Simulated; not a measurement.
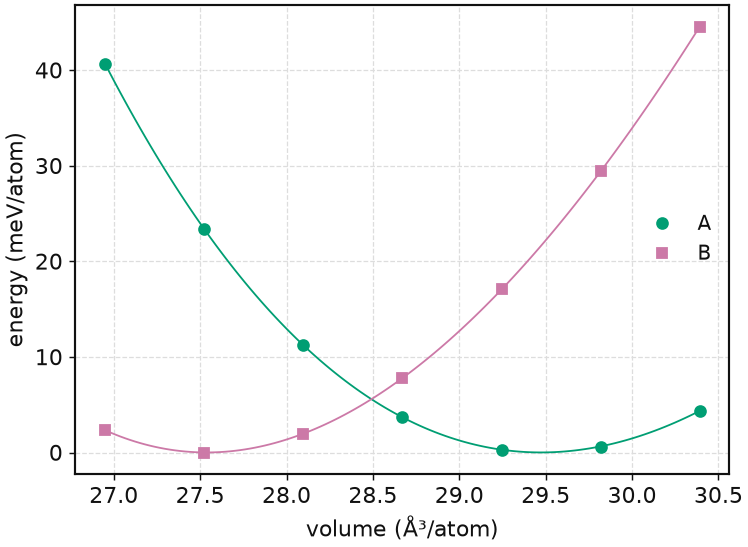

The figure compares two calculations of the energy against volume, each curve from its own zero. The first is for PbSe, space group Fm-3m (No. 225).

The cell holds 2 atoms.

Computed with an electronic-structure code: all-electron LAPW DFT, no spin polarisation; energies at scaled volumes of the given cell, shape and fractions fixed, counted from the fit's minimum, third-order Birch-Murnaghan fit. Level: r2SCAN.

```
         setting                                   value
          k mesh                                   8×8×8
     occupations                             Fermi–Dirac
  smearing width                                 0.05 eV
      potentials  all electron LAPW, scalar relativistic
program settings               basis error eV/atom 0.001
```

In the second, the level changes from r2SCAN to LDA.

Q: Which of A and B is the second calculation, and what did the change do?

A: B. The equilibrium volume falls from 29.47 to 27.54 Å³/atom (−6.5 %) and the bulk modulus rises from 51.4 to 57.3 GPa (+11 %).

For both, limits of the calculation: spin-orbit coupling left out, heavy elements.

V0 and the bulk modulus come from third-order Birch–Murnaghan fits.

Wall-clock times with 2 atoms in the input: LDA equation of state, 57 s; r2SCAN equation of state, 84 s. They ran on one thread of Arm Neoverse V2. Each time covers all that its run computed. The hosts were shared, and the program was a development build.
